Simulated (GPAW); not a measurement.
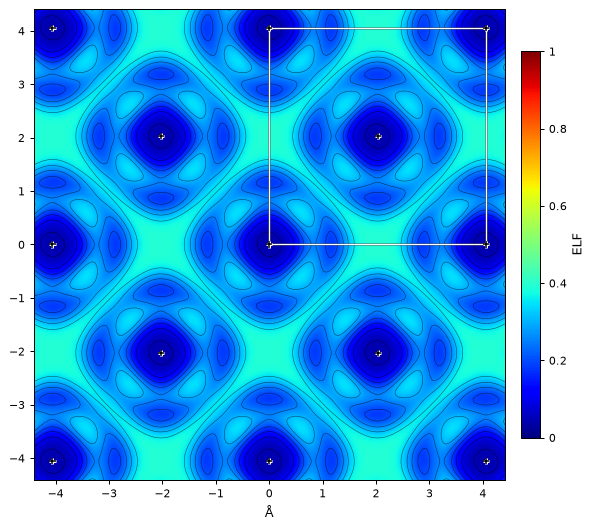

The electron localisation function on a plane through atoms (crosses mark nuclei in the plane).

These are results of Kohn-Sham DFT of a periodic cell, PBE, GPAW PAW data sets (gpaw-data 1.2.1) in GPAW 26.7.0, not measurements.

Candidates:
A. W, a = 4.06 Å, b = 4.06 Å, c = 4.06 Å, α = 90.00°, β = 90.00°, γ = 90.00°. Space group Fm-3m; computed pressure about −5 GPa in this cell.
B. Cd, a = 3.57 Å, b = 3.57 Å, c = 3.57 Å, α = 90.00°, β = 90.00°, γ = 90.00°. Space group Im-3m; a cell that goes back to a database of computed crystals (as listed there, or changed since), not necessarily the ambient phase.
C. Al, a = 3.18 Å, b = 3.18 Å, c = 3.18 Å, α = 90.00°, β = 90.00°, γ = 90.00°. Space group Im-3m; a cell that goes back to a database of computed crystals (as listed there, or changed since), not necessarily the ambient phase; computed pressure about 4 GPa in this cell.

Which system is this?

Candidate A: W on the (100) plane of the conventional cell, which holds W. W–W (2.87 Å): the ELF is about 0.35 at the midpoint.

Cost: 3 timed runs behind this (PBE single point) needed 9.1 to 21 s of wall time each, on one thread of Intel Xeon Platinum 8375C (Ice Lake) or Intel Xeon Platinum 8488C (Sapphire Rapids). The hosts were shared with other jobs.
